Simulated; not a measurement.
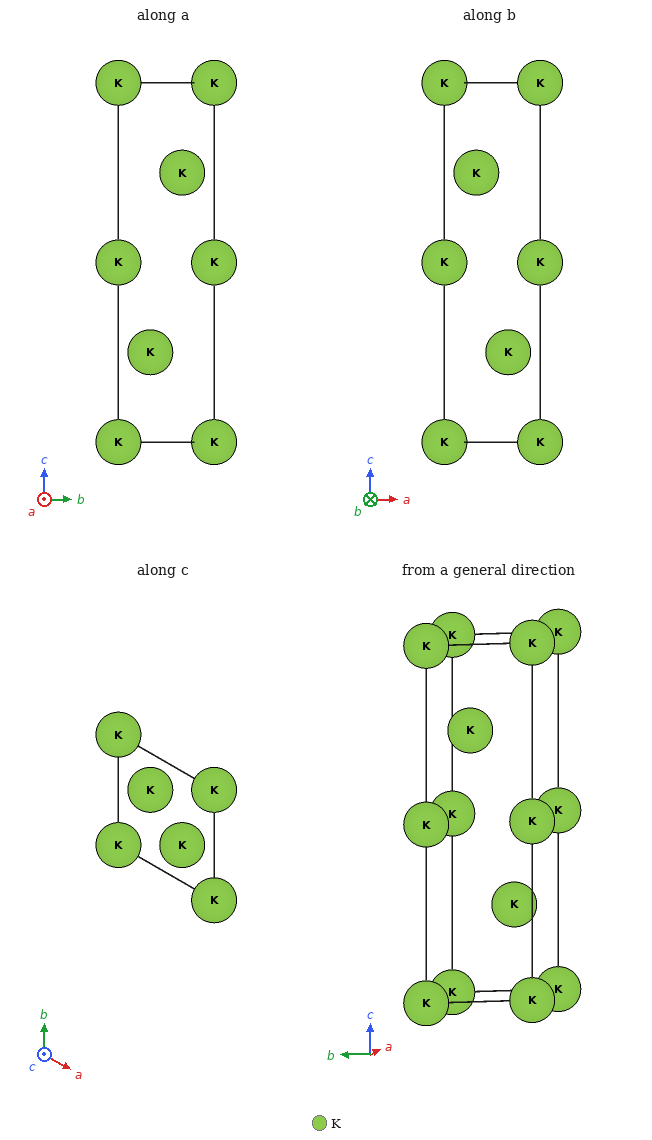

Spheres-only drawing of the structure, looking along the a axis, along the b axis, along the c axis and from a general direction. Atoms at the boundary of the conventional unit cell (the box) are drawn once for each face, edge or corner they touch.

Unit-cell dimensions: a = 4.615 Å, b = 4.615 Å, c = 15.012 Å, α = 90.00°, β = 90.00°, γ = 120.00°.

**How many atoms are there in one cell?**

4 (potassium), counting shared atoms by their share.

**What space-group symmetry does the structure have?**

P6_3/mmc (No. 194), with K on 2a and K on 2d.

**What is the name of this structure type?**

Double hexagonal close-packed (α-La type).

Source of the structure: a structure listed in the Materials Project. The picture shows the end point of a geometry optimisation with DFT PBE+D3(BJ), scalar-relativistic, plane waves, PAW.

Run time: a run of the PBE+D3(BJ) cell relaxation behind this (4 atoms in its input) took 38 s on one thread of Arm Neoverse V2. The host was shared with other jobs. The program was a development build.
